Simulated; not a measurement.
Run report: C, phonon calculation

C (Fmmm, 4 atoms in the cell), computed with DFT LDA, scalar-relativistic, plane waves, PAW, no spin polarisation.

The structure derives from a Materials Project entry. It belongs to a series of runs on one base structure; here: response run with phcut500. Figures and captions count atoms from 1; the log counts them from 0 in places.

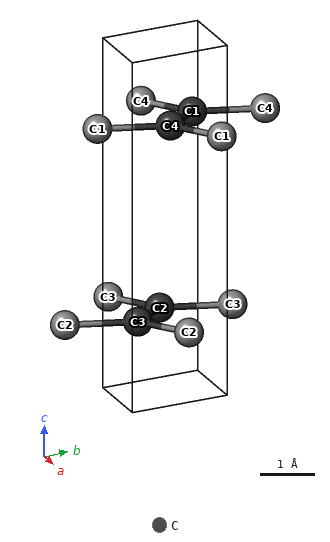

Figure 1. The structure (ball-and-stick view of the cell of the calculation, seen slightly off an axis; neighbours outside the cell are drawn fainter; atoms are numbered from 1 in the order of the input).

**Summary**

| quantity | value |
| --- | --- |
| outcome | converged |
| space group (tolerance 0.01 Å) | Fmmm (69) |
| electrons treated | 16 |
| free energy | −971.9441 eV |
| Fermi energy | 6.868 eV |
| gap on the k-point mesh | none (metallic) |
| hardware | 1 thread of Arm Neoverse V1, 24 GiB of memory available, shared host |
| wall time | 58 s |
| peak memory | 0.85 GiB |

**Notes**

Results are sensitive to the k-point mesh.

**Input file**
```yaml
crystal:
  lattice:
    - [1.2228066819, -2.1167318658, 0.0]
    - [1.2228066819, 2.1167318658, 0.0]
    - [0.0, 0.0, 6.7225117217]
  atoms:
    - { symbol: C, position: [0.0833124673, 0.9166875327, 0.75] }
    - { symbol: C, position: [0.5833124673, 0.4166875327, 0.25] }
    - { symbol: C, position: [0.9166875327, 0.0833124673, 0.25] }
    - { symbol: C, position: [0.4166875327, 0.5833124673, 0.75] }
basis:
  ecutwfc: 500
kpoints:
  mp_grid: { grid: [18, 18, 6] }
hamiltonian:
  xc: lda
scf:
  occupations: { method: fermi_dirac, width: 0.15 }
output:
  eigenvalues: true
phonons:
  method: dfpt
```

Run as:
```bash
dft run input.yaml --threads 1 --pin off --max-ram 3072MiB --backend cpu --events-out ev --progress --plain --runs-dir out
```

**Output**
```
zone centre: on kpoints.mp_grid the ground state, and the responses unless they are solved on pairs of k-points, stand on 364 of the mesh's 1944 k-points, reduced under 4 symmetry operations, with k and −k counted as one. Each operation leaves every solved displacement unchanged or reverses it
Engine: dft, aarch64-unknown-linux-gnu
Pseudopotentials: kind: paw
Pseudopotential: C, paw, valence charge 4, recommended cutoff 420 eV (normal), C.paw
Functional definition: SPW92
  exchange = slater_x
  correlation = pw_c
Crystal: 4 atoms, lattice volume = 34.800 Å³
Basis set: ecut = 500 eV, 883 PW (Γ), exchange–correlation on 36×36×100 points (8 copies of the dense FFT grid, shifted against one another)
Bands: 12, of which v1, the nominal top of the filled ones, is band 8 counted from 1 (7 counted from 0)
Symmetry: 16 space group operations
k-points: 364 of 1944 (irreducible under 4 space group operations, time reversal used)
Non-local potential: C, projectors of the file, l = 0: 2, l = 1: 2, l = 2: 1
PAW form: soft (Blöchl's): semilocal exchange-correlation on the pseudo side does not see the compensation charge
PAW frozen core: C, regenerated for the run's functional, and the local potential with it (the file was generated under x = pbe(κ = 0.804, μ = 0.2195149727645171), c = pbe(β = 0.06672455060314922))
PAW one-centre angular grid: C, 110 points (default); XC on 64 Gauss nodes
Initial density: superposition of atomic densities (neutral atoms: chi_scale 0, normalization atom), corrected by the library's trained network
Initial wavefunctions: pseudopotential atomic-orbital guess
Functional: x = slater, c = lda
SCF iter   1: F=—  HF=-971.944841 eV  |F-HF|=—  |Δ(HF+E_count)|=         —  Δρ=6.28e-3  dr2=4.30e-3  ethr=1.77e-3  ⟨swp⟩=5.0  Hψ=23499  notcnv=0
preconditioner: auto → none  [metal: Δε(μ)=0.107 eV  Ē_g=15.727 eV  σ=0.150 eV  W_gap=0.17  n_scr=4 (ndim 8)  ℏωp=25.2 eV  f_vac=0.007  D(μ)=0.07/eV (n_scr^D=0)  sad-step TF]
SCF iter   2: F=—  HF=-971.944372 eV  |F-HF|=—  |Δ(HF+E_count)|=   4.70e-4  Δρ=3.49e-3  dr2=1.56e-3  ethr=2.68e-5  ⟨swp⟩=1.3  Hψ=7616  notcnv=0
SCF iter   3: F=—  HF=-971.944057 eV  |F-HF|=—  |Δ(HF+E_count)|=   3.14e-4  Δρ=1.77e-4  dr2=5.63e-6  ethr=9.76e-6  ⟨swp⟩=1.0  Hψ=4368  notcnv=0
SCF iter   4: F=—  HF=-971.944061 eV  |F-HF|=—  |Δ(HF+E_count)|=   3.91e-6  Δρ=3.63e-5  dr2=1.93e-7  ethr=3.52e-8  ⟨swp⟩=2.3  Hψ=6933  notcnv=0
SCF iter   5: F=—  HF=-971.944061 eV  |F-HF|=—  |Δ(HF+E_count)|=   8.11e-8  Δρ=2.77e-6  dr2=1.54e-9  ethr=1.21e-9  ⟨swp⟩=2.4  Hψ=6989  notcnv=0
SCF iter   6: F=—  HF=-971.944061 eV  |F-HF|=—  |Δ(HF+E_count)|=  5.58e-10  Δρ=3.88e-7  dr2=1.16e-11  ethr=9.64e-12  ⟨swp⟩=2.1  Hψ=7200  notcnv=0
SCF iter   7: F=-971.944061 eV  HF=-971.944061 eV  |F-HF|=4.55e-13  |Δ(HF+E_count)|=  1.93e-12  Δρ=2.35e-8  dr2=9.59e-14  ethr=1.00e-12  ⟨swp⟩=5.7  Hψ=17689  notcnv=0
the search or the solves at the SCF's close seem to have found levels that the self-consistency loop had missed (the run counts 1). By its estimate they hold under 1e-12 electrons; where the run keeps them, the occupations were computed again with them
SCF 1 converged in 7 iterations: F = -971.944061 eV  dr2 = 9.59e-14
  greatest PAW one-centre occupation: 0.671 electrons in one spin orbital (limit 2), on the C atom at site 3 (counted from 0), in its partial waves of l = 0
DFPT response loops at Γ: preconditioner auto → Kerker (q_TF=auto, 2.397 Å⁻¹) (partly filled bands, converged f_vac=0.000); β = 1.00, the filter's whole step (`scf.mixing.beta` (0.50) is not read by the response loops under this deck's `scf.mixing.preconditioner`; to damp them name `kerker` or `kerker_dos`, under which they read `scf.mixing.beta`, and type it under 1.00, their step now; both keys bind the ground state too); Broyden in place of MSR1
SCF converged after 7 iterations
Free energy (F): -971.944061 eV
Harris-Foulkes:  -971.944061 eV  (|F-HF|=4.55e-13)
Internal energy: -971.938781 eV  (E = F + TS)
E sigma→0 (E₀):  -971.941421 eV
Entropy (-TS):   -0.005280 eV (-1.320 meV/atom)
Fermi energy:    6.867993 eV
--- Per-component energies (eV) ---
  E_band       = -36.364635
  E_kinetic    = 365.982963
  E_local      = -623.235510  (includes V_loc(G=0)·N_el)
  E_nonlocal   = 114.547454
  E_hartree    = 187.241170
  E_xc         = -190.646673
  E_vxc        = -237.048351  (∫ρ·V_xc dr)
  E_paw        = -367.926713  (= ΣΔE_a)
  E_vpaw       = -31.093566  (= ΣTr[D̂ρ^β])
  E_aug_tail   = 0.000028  (compensation charges beyond the density's cutoff)
  E_ewald      = -458.152831
  E_core_change = 0.251330  (= ΣΔE_core)
  E_smearing   = -0.005280  (= −TS)
  E_closure    = 0.000000  (closes the sum)
  Σ components = -971.944061   (vs F -971.944061, Δ=0.00e0)
--- Band table (eV; the first three rows and the last of 364) ---
  k-point 0: bands = ["-12.7683", "-12.4551", "-1.8843", "0.1369", "3.8529", "3.8717", "3.8831", "3.8878", "10.6454", "15.2863", "15.3266", "15.3596"]
  k-point 1: bands = ["-12.7486", "-12.4776", "-1.7705", "-0.0302", "3.8552", "3.8724", "3.8823", "3.8854", "10.9874", "15.2931", "15.3285", "15.3572"]
  k-point 2: bands = ["-12.6940", "-12.5377", "-1.4481", "-0.4546", "3.8616", "3.8745", "3.8790", "3.8802", "11.9299", "14.8296", "15.3116", "15.3340"]
  k-point 363: bands = ["-7.2224", "-7.2224", "-6.4257", "-6.4257", "0.4033", "0.4033", "4.4506", "4.4506", "8.4648", "8.4648", "14.5767", "14.5767"]
--- Phonons (Γ-DFPT): 3 representative perturbations + reference, on 364 of 1944 k-points (Σ response iterations 9) ---
  k mesh reduced under 4 symmetry operations, with k and −k counted as one. Each operation leaves every solved displacement unchanged or reverses it
  ASR residual: 2.378e-5 → 0.000e0 eV/Å²; symmetrization residual: 8.357e-14 eV/Å²
  ASR residual per site (eV/Å²): 2.38e-5 2.38e-5 2.38e-5 2.38e-5
  Γ frequencies (cm⁻¹): -35.69 0.00 0.00 0.00 53.70 109.16 886.50 889.71 1592.00 1597.22 1597.82 1608.30
  non-analytic LO–TO correction: not included (Born effective charges unavailable; polar crystals: no LO–TO splitting at Γ)
```

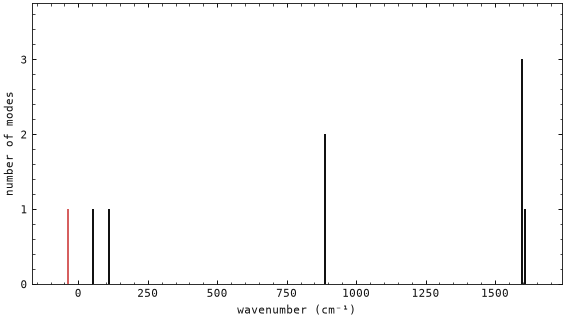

Figure 2. Optical phonons at the zone centre (no LO–TO term); neighbouring modes closer than 7 cm⁻¹ are counted in one stick, and imaginary ones are drawn at negative wavenumbers. 9 modes from 36i to 1608 cm⁻¹, 1 imaginary beyond 8i (36i cm⁻¹): the structure is unstable at the zone centre.

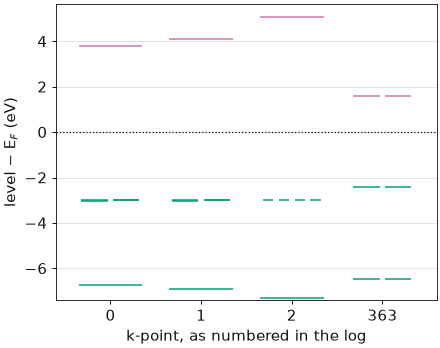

Figure 3. Kohn–Sham levels near the Fermi level (dotted) at the few k-points that the log prints; levels within 0.02 eV of each other stand side by side. The system is metallic on the full mesh.
